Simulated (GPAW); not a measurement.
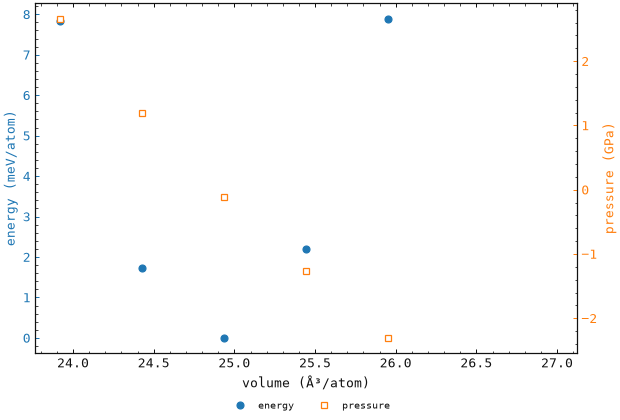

The plot gives the computed energy and pressure against volume for CdAs₂, space group I4_122 (No. 98).

Starting cell:
```xyz
6
Lattice="-4.0191 4.0191 2.3628 4.0191 -4.0191 2.3628 4.0191 4.0191 -2.3628" Properties=species:S:1:pos:R:3 pbc="T T T"
Cd    0.0000    0.0000    0.0000
Cd    0.0000    4.0191    1.1814
As    2.0095    0.4960    1.7721
As    0.4960    2.0095    2.9535
As    2.0095    3.5231   -0.5907
As    3.5231    2.0095    0.5907
```

Method: PAW DFT in plane waves, on a grid or in atomic orbitals, no spin polarisation; energies at scaled volumes of the given cell, shape and fractions fixed, counted from the fit's minimum, third-order Birch-Murnaghan fit (GPAW 26.7.0). Level: PBEsol.

```csv
setting,value
k mesh,7×7×7
occupations,Fermi–Dirac
smearing width,0.05 eV
potentials,PAW data sets made by gpaw setup for the functional
wave cutoff,600 eV
program settings,basis pw
```

The points at volume 26.46 Å³/atom and 26.97 Å³/atom are left out of the plot. What values does the calculation give there?

```json
{"volume (Å³/atom)": "26.46", "energy (meV/atom)": "16.66", "pressure (GPa)": "-3.22"}
{"volume (Å³/atom)": "26.97", "energy (meV/atom)": "28.17", "pressure (GPa)": "-4.04"}
```

Limits of the calculation: shape and atomic fractions are frozen while scaling, which makes layered, chain and framework solids too stiff.

The PBEsol equation of state behind this (6 atoms in its input) needed 8.7 min on 4 MPI ranks of Arm Neoverse V1. The host was shared with other jobs, which can slow a run.
